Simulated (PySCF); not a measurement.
## A series of single points on CdS

System: CdS (F-43m, 2 atoms in the cell).
Method: Kohn-Sham DFT of a periodic cell in Gaussian orbitals, LDA, DZVP-MOLOPT-SR/GTH-PBE, no spin polarisation (PySCF 2.14.0).

The 7 runs differ only in the geometry, by an even scaling of the cell at fixed fractional positions. The structure derives from an entry of the Crystallography Open Database.

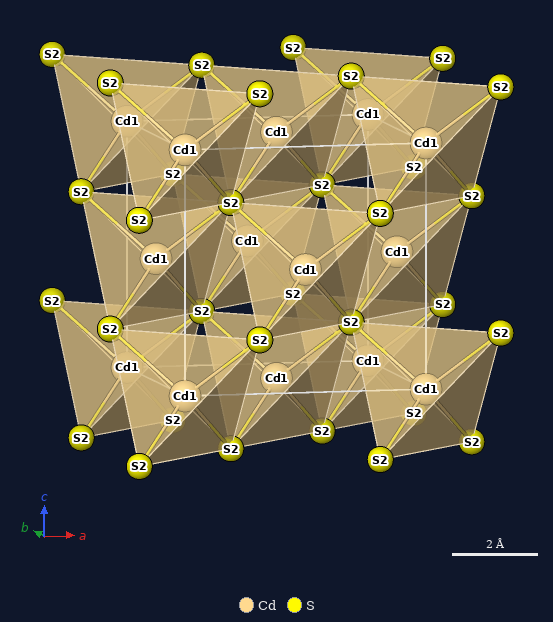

Figure 1. The structure of run 4 (polyhedral view of the cell 4 times as large as that of the calculation, set on its symmetry axes, seen slightly off an axis; polyhedra are completed across the faces of the cell; atoms are numbered from 1 in the order of the input). An atom can appear more than once, as a periodic image.

## Input of run 4
```python
import json
import numpy as np
from pyscf.pbc import gto, scf, dft, df
from pyscf.pbc.tools import pyscf_ase
from ase.spacegroup import crystal

atoms = crystal(['Cd', 'S'], [[0.0, 0.0, 0.0], [0.25, 0.25, 0.25]],
                spacegroup=216, setting=1, cellpar=[5.833, 5.833, 5.833, 90.0, 90.0, 90.0], primitive_cell=True)  # F-43m: Cd 4a, S 4c
cell = pyscf_ase.cell_from_ase(atoms)
cell.basis = {'Cd': 'DZVP-MOLOPT-SR-GTH-q12', 'S': 'DZVP-MOLOPT-SR-GTH-q6'}
cell.pseudo = {'Cd': 'GTH-PBE-q12', 'S': 'GTH-PBE-q6'}
cell.ke_cutoff = 78  # hartree
cell.exp_to_discard = 0.02
cell.precision = 1e-08
cell.space_group_symmetry = True
cell.symmorphic = False
cell.max_memory = 5880  # MB
cell.verbose = 4
cell.build()

res = {}
kpts = cell.make_kpts([3, 3, 3], space_group_symmetry=True, time_reversal_symmetry=True)
cell.space_group_symmetry = False  # the mesh holds the operations; no search on the supercells of the integral code
mf = dft.KRKS(cell, kpts, xc='LDA_X,LDA_C_PW')
mf = mf.multigrid_numint()
mf = mf.smearing(sigma=0.00183747, method='fermi')  # hartree
mf.conv_tol = 1e-07
mf.max_cycle = 60

atoms.calc = pyscf_ase.PySCF(method=mf)
print('ASE energy = %.8f eV' % atoms.get_potential_energy())
mf = atoms.calc.method_scan
res.update(converged=bool(mf.converged), e_tot=mf.e_tot, nelec=cell.nelectron, nao=cell.nao, mesh=list(map(int, cell.mesh)), a=cell.lattice_vectors().tolist(), coords=cell.atom_coords().tolist(),
           mo_energy=[np.real(x).tolist() for x in mf.mo_energy], mo_occ=[np.real(x).tolist() for x in mf.mo_occ])
res.update(e_free=mf.e_free, e_zero=mf.e_zero)
res.update(kpts=kpts.kpts_scaled_ibz.tolist(), weights=kpts.weights_ibz.tolist())
res['parts'] = {k: float(np.real(v)) for k, v in mf.scf_summary.items() if np.isscalar(v)}
json.dump(res, open('results.json', 'w'))
if not mf.converged:
    raise SystemExit('SCF not converged')

print('levels (eV)')
for i, kp in enumerate(res['kpts'][:40]):
    print('k %7.4f %7.4f %7.4f  ' % tuple(kp), ' '.join('%.3f' % (x * 27.211386) for x in res['mo_energy'][i][:14]))

mf = mf.to_khf()  # unfold to the whole mesh
kpts = mf.kpts
# Mulliken populations
dm, s = np.asarray(mf.make_rdm1()), np.asarray(mf.get_ovlp())
sites = cell.aoslice_by_atom()[:, 2:]
tot = np.einsum('kij,kji->i', dm, s).real / len(kpts)
res['mulliken'] = [cell.atom_charge(i) - tot[a0:a1].sum() for i, (a0, a1) in enumerate(sites)]
print('Mulliken charges', np.round(res['mulliken'], 5))
res['done'] = True
json.dump(res, open('results.json', 'w'))
```

Command:
```bash
OMP_NUM_THREADS=4 python -u run.py > log
```

Lattice vectors (Å) and fractional positions of run 4:
```
   0.000000    2.916500    2.916500
   2.916500    0.000000    2.916500
   2.916500    2.916500    0.000000
Cd  0.000000  0.000000  0.000000
S   0.250000  0.250000  0.250000
```

Run 3 has the same physical settings and fractional positions; its lattice vectors (Å) are:
```
   0.000000    2.896926    2.896926
   2.896926    0.000000    2.896926
   2.896926    2.896926    0.000000
```

## Results, with one run withheld

| run | volume per atom (Å³) | free energy per atom, from the lowest run given (meV) | gap on the mesh (eV) |
| --- | --- | --- | --- |
| 1 | 23.319 | 26.52 | 0.91 |
| 2 | 23.815 | 12.87 | 0.87 |
| 3 | 24.312 | ? | ? |
| 4 | 24.808 | 0.08 | 0.78 |
| 5 | 25.304 | 0.00 | 0.73 |
| 6 | 25.800 | 3.56 | 0.69 |
| 7 | 26.296 | 10.40 | 0.65 |

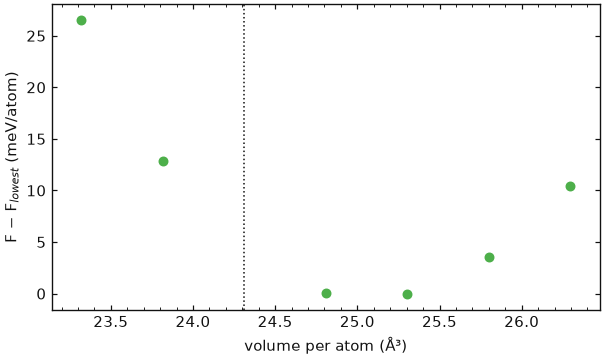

Figure 2. Free energy per atom of the runs given; the dotted line marks run 3.

Fit the runs given and predict run 3.

A cubic polynomial in V^(−2/3) (the Birch–Murnaghan form), fitted to the 6 runs given, misses them by under 0.01 meV per atom. With x = V^(−2/3) − 0.11742 Å⁻², it reads F = −0.087961 + 1067.1 x + 8.0936e+05 x² + 1.1383e+06 x³ (meV per atom). At run 3 it gives 4.21 meV per atom, and the run itself gives 4.22. The fit has its minimum at 25.065 Å³ per atom, where V d²F/dV² gives 62.5 GPa: the bulk modulus at this level, since symmetry fixes the shape and the positions. The gap on the mesh goes, without turning, from 0.91 eV in run 1 to 0.65 eV in run 7; run 3 has 0.82 eV. These are gaps of this functional on this mesh, which can miss the band edges; they aren't the measured gap.

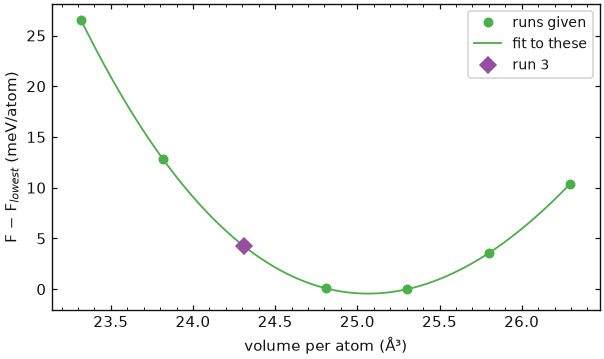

Figure 3. The fit and the withheld run.

## Output, shortened to warnings, some set-up lines, iterations and results (run 3)
```
k-points in IBZ                         weights
k-points in IBZ                         weights
k-points in IBZ                         weights
[...]
cycle= 1 E= -56.0995373119483  delta_E= -0.105  |g|= 1.45  |ddm|= 10.8
cycle= 2 E= -56.0679125645126  delta_E= 0.0316  |g|= 1.86  |ddm|= 7.62
cycle= 3 E= -56.1782404598347  delta_E= -0.11  |g|= 0.125  |ddm|= 3.47
cycle= 4 E= -56.1789197788506  delta_E= -0.000679  |g|= 0.0311  |ddm|= 0.913
cycle= 5 E= -56.1789499113584  delta_E= -3.01e-05  |g|= 0.00085  |ddm|= 0.132
cycle= 6 E= -56.1789499467489  delta_E= -3.54e-08  |g|= 4.86e-05  |ddm|= 0.00178
    sigma = 0.00183747  Optimized mu = 0.234295406535  entropy = 0.000633613729552
nelec by numeric integration = 17.999999999999204
    Total E(T) = -56.1789499474367  Free energy = -56.1789511116829  E0 = -56.1789505295598
Extra cycle  E= -56.1789499474367  delta_E= -6.88e-10  |g|= 6.64e-05  |ddm|= 0.000204
converged SCF energy = -56.1789499474367
ASE energy = -1528.70709322 eV
levels (eV)
k  0.0000  0.0000  0.0000   -6.582 -1.918 -1.918 -1.918 -1.383 -1.383 5.937 5.937 5.937 6.759 12.228 12.228 12.228 17.803
k -0.0000 -0.0000  0.6667   -6.234 -1.810 -1.810 -1.434 -1.364 -1.364 2.244 5.284 5.284 8.662 12.593 12.821 12.821 17.511
k  0.0000  0.6667  0.0000   -6.234 -1.810 -1.810 -1.434 -1.364 -1.364 2.244 5.284 5.284 8.662 12.593 12.821 12.821 17.511
k  0.0000  0.6667  0.3333   -6.018 -1.725 -1.638 -1.444 -1.357 -0.789 1.684 3.084 4.489 10.141 11.719 13.893 14.514 15.916
k  0.0000  0.6667  0.6667   -6.128 -1.695 -1.644 -1.644 -1.307 -1.291 2.613 4.296 4.296 9.412 10.300 14.170 15.161 15.161
k  0.6667  0.0000  0.0000   -6.234 -1.810 -1.810 -1.434 -1.364 -1.364 2.244 5.284 5.284 8.662 12.593 12.821 12.821 17.511
k  0.6667  0.0000  0.3333   -6.018 -1.725 -1.638 -1.444 -1.357 -0.789 1.684 3.084 4.489 10.141 11.719 13.893 14.514 15.916
k  0.6667  0.0000  0.6667   -6.128 -1.695 -1.644 -1.644 -1.307 -1.291 2.613 4.296 4.296 9.412 10.300 14.170 15.161 15.161
k  0.6667  0.3333  0.0000   -6.018 -1.725 -1.638 -1.444 -1.357 -0.789 1.684 3.084 4.489 10.141 11.719 13.893 14.514 15.916
k  0.6667  0.3333  0.3333   -6.018 -1.725 -1.638 -1.444 -1.357 -0.789 1.684 3.084 4.489 10.141 11.719 13.893 14.514 15.916
k  0.6667  0.3333  0.6667   -6.018 -1.725 -1.638 -1.444 -1.357 -0.789 1.684 3.084 4.489 10.141 11.719 13.893 14.514 15.916
k  0.6667  0.6667  0.0000   -6.128 -1.695 -1.644 -1.644 -1.307 -1.291 2.613 4.296 4.296 9.412 10.300 14.170 15.161 15.161
k  0.6667  0.6667  0.3333   -6.018 -1.725 -1.638 -1.444 -1.357 -0.789 1.684 3.084 4.489 10.141 11.719 13.893 14.514 15.916
k  0.6667  0.6667  0.6667   -6.234 -1.810 -1.810 -1.434 -1.364 -1.364 2.244 5.284 5.284 8.662 12.593 12.821 12.821 17.511
Mulliken charges [ 0.29543 -0.29543]
```

Cost: 7 timed runs behind this (inputs of 2 atoms) took 3.5 to 4.4 min of wall time each (median 4 min), on 4 threads of Intel Xeon at 2.5 GHz (Skylake/Cascade Lake). The hosts were shared with other jobs.
